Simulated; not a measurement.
B2O3

Input

```
crystal:
  lattice:
    - [3.9040662783, -2.3083896211, 0.0]
    - [3.9040662783, 2.3083896211, 0.0]
    - [0.0, 0.0, 4.1322417994]
  atoms:
    - { symbol: B, position: [0.3241716873, 0.0059407521, 0.4321956756] }
    - { symbol: B, position: [0.6758283127, 0.9940592479, 0.9321956756] }
    - { symbol: B, position: [0.0059407521, 0.3241716873, 0.9321956756] }
    - { symbol: B, position: [0.9940592479, 0.6758283127, 0.4321956756] }
    - { symbol: O, position: [0.2453258966, 0.7546741034, 0.4997165176] }
    - { symbol: O, position: [0.7546741034, 0.2453258966, 0.9997165176] }
    - { symbol: O, position: [0.6604686433, 0.921259961, 0.5816450706] }
    - { symbol: O, position: [0.3395313567, 0.078740039, 0.0816450706] }
    - { symbol: O, position: [0.921259961, 0.6604686433, 0.0816450706] }
    - { symbol: O, position: [0.078740039, 0.3395313567, 0.5816450706] }
kpoints:
  mp_grid: { grid: [6, 6, 6] }
  band_path:
    path:
      - [[0.0, 0.0, 0.0], [0.5, 0.5, 0.0], [0.662597496853, 0.337402503147, 0.0]]
      - [[0.337402503147, -0.337402503147, 0.0], [0.0, 0.0, 0.0], [0.0, 0.0, -0.5], [0.337402503147, -0.337402503147, -0.5]]
      - [[0.662597496853, 0.337402503147, -0.5], [0.5, 0.5, -0.5], [0.5, 0.5, 0.0]]
      - [[0.0, 0.0, 0.0], [0.5, -2.58931876362e-18, 0.0], [0.5, -2.58931876362e-18, -0.5], [0.0, 0.0, -0.5], [0.5, 0.5, -0.5]]
    npoints: 10
hamiltonian:
  xc: pbe
scf:
  occupations: { method: fermi_dirac, width: 0.02 }
  n_extra_bands: 6
output:
  forces: true
  stress: true
  eigenvalues: true
  write_density: true
  write_potential: true
  elf: true
  volumetric_format: npy
```

Run with:

```sh
dft run input.yaml --threads 4 --pin off --max-ram 6451MiB --backend cpu --events-out ev --progress --plain --runs-dir out
```

Below, planes, directions and counts refer to the conventional cell (a = 7.81 Å, b = 4.62 Å, c = 4.13 Å, α = 90.00°, β = 90.00°, γ = 90.00°).

Space group Cmc2₁; a structure from a database of computed crystals, not necessarily the ambient phase; started from the database structure prototype, which need not be the ambient phase; computed pressure about 6 GPa in this cell.

Method: DFT, PBE, plane waves, PAW.

The density is the valence pseudo-density of a PAW calculation; it isn't the true density close to the nuclei.

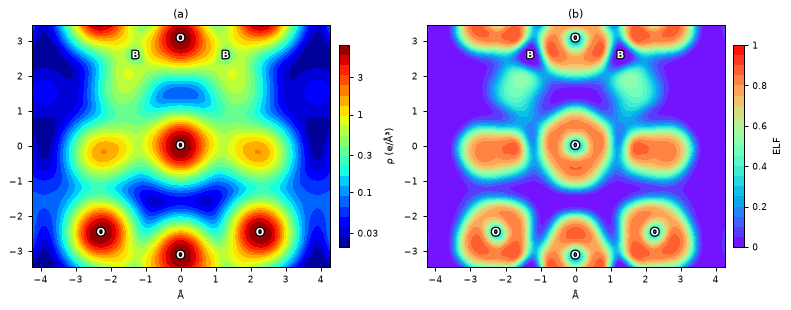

Figure 1. (a) valence charge density (pseudo); (b) ELF on the (011) plane of the conventional cell.

**What does the map show?**

The section cuts through B and O sites.
Atoms just off the plane (B, 0.5 Å away and O, 0.6 Å away) can leave unmarked features too.
B–O (1.38 Å): ρ is about 2 e/Å³ halfway; the ELF peaks at about 0.90 between the atoms; a polar covalent bond.
Between the atoms the lowest density in this plane is 0.02 e/Å³.
The ELF also peaks beside O, away from the bonds: lone-pair regions.

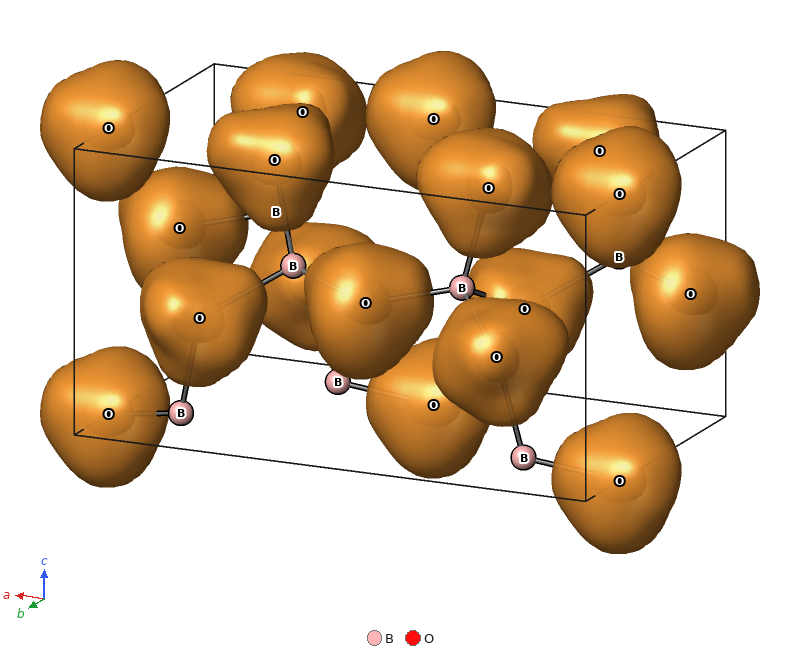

Figure 2. Isosurface of the electron localisation function at 0.65 (orange), seen at an oblique angle. Only the valence region is drawn (cores and ρ < 0.01 e/Å³ removed). Sticks mark near contacts.

**What do the ELF domains correspond to?**

The surface consists of twelve regions on O in which the atom's valence shell and bonds are merged, counted in one cell of 20 atoms. Regions shared between cells count once. Along the contacts the grid gives the following. B–O (1.49 Å): the ELF peaks at about 0.90 between the atoms, as expected for a shared but strongly polarised pair.

**Does the calculation give a band gap?**

It is gapped, with a Kohn–Sham gap of 8.7 eV on the k-point mesh (the band edges may lie off the mesh, which would make the gap smaller).

Time and hardware: the PBE band structure behind this (10 atoms in its input) took 11 s on 4 threads of AMD EPYC (Zen 3), with a peak memory of 0.48 GiB. The host was shared, and the program was a development build.
